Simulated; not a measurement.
ZnSe₂: several calculations on one system

## 1. Relaxation

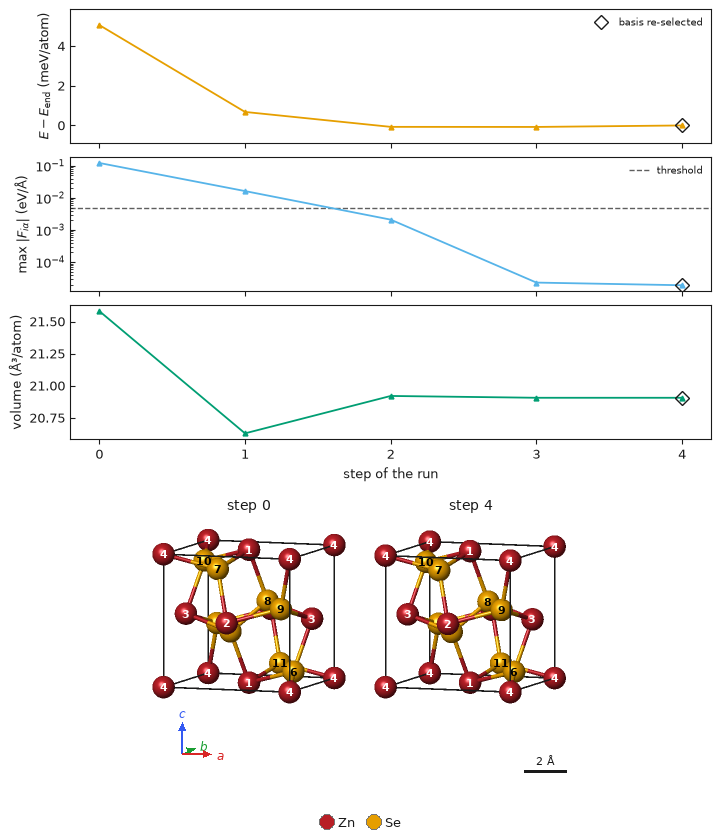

First and last geometry of a relaxation of a crystal of ZnSe$_{2}$ (set up in Pa-3), with the history of the run. A ball-and-stick model of the cell of the calculation, seen slightly off an axis.

All numbers below come from DFT r2SCAN, scalar-relativistic, plane waves, PAW. Set-up: plane-wave cutoff 500 eV; k-point mesh 4 × 4 × 4; occupations gaussian; smearing width 0.02 eV; no spin polarisation; cell and atoms relaxed; force threshold 0.005 eV/Å; at most 80 steps.

**What do the curves and the structures tell?**

It converged. The energy falls by 5.1 meV per atom in 3 accepted moves (4 points after the start). Largest force component: 0.12 eV/Å at the start, under 0.0001 eV/Å at the end. Pressure: −2.25 GPa at the start and −0.01 GPa at the end. The SCF was repeated once at an unchanged geometry on a basis and grid sized afresh for the cell, which shifted the energy by 0.1 meV per atom at most. No atom moves by more than 0.005 Å relative to the cell. The drawn cell changes as follows: a = b = c 6.374 → 6.307 Å (−1.1 %); the volume changes by −3.1 %. Near-neighbour distances that change, for instance: Se–Se 2.396 → 2.366 Å, Se–Zn 2.680 → 2.653 Å. The space group stays Pa-3 (No. 205). The run took 3.7 min on 2 threads of AMD EPYC (Zen 3), with other jobs on the host, peak memory 1.2 GiB.

```
step  E − E(0), meV/atom  largest force component, eV/Å  pressure, GPa  volume, Å³/atom                      note
   0                0.00                         0.1228          -2.25           21.581                          
   1               -4.38                         0.0164           0.88           20.629                          
   2               -5.13                         0.0021          -0.05           20.921                          
   3               -5.14                         0.0000           0.00           20.907                          
   4               -5.06                         0.0000          -0.01           20.907  same geometry, new basis
```

## 2. Relaxation

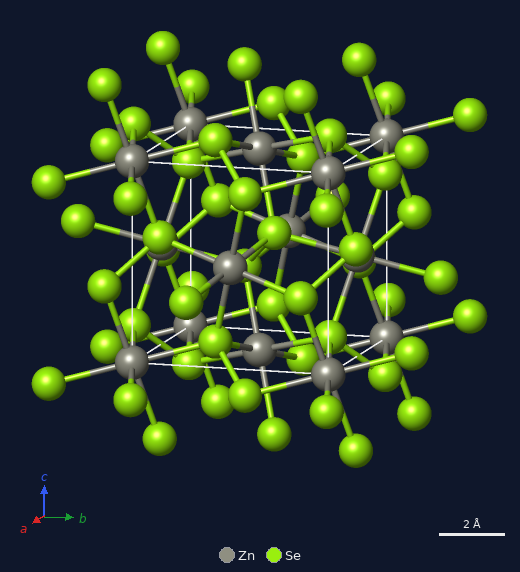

This is the input geometry for a relaxation of crystalline ZnSe2 (set up in Pbca). A ball-and-stick model of the cell of the calculation, seen slightly off an axis.

Case: uniaxial strain along a of -3.0 %; b, c and atoms relaxed.

Theory: DFT r2SCAN, scalar-relativistic, plane waves, PAW.

Input
```yaml
crystal:
  lattice:
    - [6.1177647043, 0.0, 0.0]
    - [0.0, 6.3542762264, 0.0]
    - [0.0, 0.0, 6.3542762264]
  atoms:
    - { symbol: Zn, position: [0.5, 0.5, 0.0] }
    - { symbol: Zn, position: [0.5, 0.0, 0.5] }
    - { symbol: Zn, position: [0.0, 0.5, 0.5] }
    - { symbol: Zn, position: [0.0, 0.0, 0.0] }
    - { symbol: Se, position: [0.1092028623, 0.8919197886, 0.3921407046] }
    - { symbol: Se, position: [0.8907971377, 0.3919197886, 0.1078592954] }
    - { symbol: Se, position: [0.3907971377, 0.1080802114, 0.8921407046] }
    - { symbol: Se, position: [0.6092028623, 0.6080802114, 0.6078592954] }
    - { symbol: Se, position: [0.8907971377, 0.1080802114, 0.6078592954] }
    - { symbol: Se, position: [0.1092028623, 0.6080802114, 0.8921407046] }
    - { symbol: Se, position: [0.6092028623, 0.8919197886, 0.1078592954] }
    - { symbol: Se, position: [0.3907971377, 0.3919197886, 0.3921407046] }
basis:
  ecutwfc: 500
kpoints:
  mp_grid: { grid: [4, 4, 4] }
hamiltonian:
  xc: r2scan
scf:
  occupations: { method: gaussian, width: 0.02 }
output:
  forces: true
  stress: true
  eigenvalues: true
relax:
  adjacent_minimum: "off"
  f_tol: 0.008
  max_steps: 40
  cell: { stress_tol: 0.015, fix: [a, angles] }
```

Command:
```bash
dft run input.yaml --threads 2 --pin off --max-ram 5120MiB --backend cpu --events-out ev --progress --plain --runs-dir out
```

> What does the optimiser find from here?

The energy falls by 6.7 meV per cell of the calculation in 2 accepted moves (3 points after the start). Largest force component: 0.053 eV/Å at the start, 0.0055 eV/Å at the end. Pressure: 1.30 GPa at the start and 0.55 GPa at the end. At 1 point the geometry stayed and the basis and grid were re-selected for the new cell (energy shift of 0.4 meV per cell of the calculation at most each time). The largest moves relative to the cell, 0.005 Å, are those of 8 atoms (Se5, Se6, Se7, Se8 and others). Se9 goes roughly along [−1 0 −1]. Zn stays in place. Cell: a unchanged at 6.118 Å, b 6.354 → 6.388 Å (+0.5 %), c 6.354 → 6.386 Å (+0.5 %). Volume +1.0 %. Some distances before and after: Zn1–Se12 2.670 → 2.686 Å, Zn1–Se11 2.668 → 2.682 Å, Se5–Se9 2.356 → 2.365 Å. The run took 5.9 min on 2 threads of AMD EPYC (Zen 3), with other jobs on the host, peak memory 1.5 GiB.

Step by step:

```csv
step,"E − E(0), meV/atom","largest force component, eV/Å","pressure, GPa","volume, Å³/atom",note
0,0.00,0.0530,1.30,20.585,
1,-0.47,0.0347,0.56,20.797,
2,-0.53,0.0055,0.55,20.799,
3,-0.56,0.0055,0.55,20.799,"same geometry, new basis"
```

## 3. Series

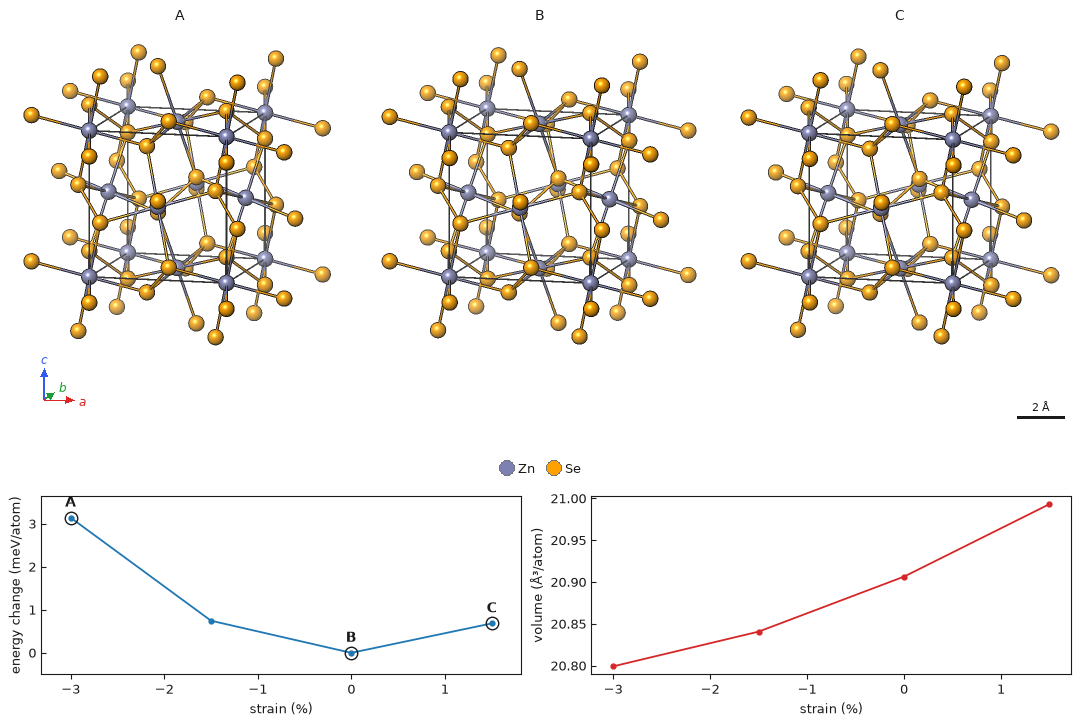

Members of a series of calculations on crystalline ZnSe2 (set up in Pa-3), marked on the first curve. The picture is a ball-and-stick view of the cell of the calculation, seen slightly off an axis.

Theory: DFT r2SCAN, scalar-relativistic, plane waves, PAW. Set-up: plane-wave cutoff 500 eV; k-point mesh 4 × 4 × 4; occupations gaussian; smearing width 0.02 eV; no spin polarisation.

### Describe the series.

Uniaxial strain along a; b, c and atoms relaxed. A (strain −3.0 %): energy change 3.1 meV/atom, volume 20.80 Å³ per atom. B (strain 0.0 %): energy change 0.0 meV/atom, volume 20.91 Å³ per atom. C (strain 1.5 %): energy change 0.7 meV/atom, volume 20.99 Å³ per atom. The rest compares A with C. The drawn cell changes as follows: a 6.118 → 6.402 Å (+4.6 %), b 6.388 → 6.273 Å (−1.8 %), c 6.386 → 6.273 Å (−1.8 %); the volume changes by +0.9 %. Near-neighbour distances before and after: Se–Zn 2.578 → 2.691 Å, Se–Zn 2.684 → 2.638 to 2.641 Å.
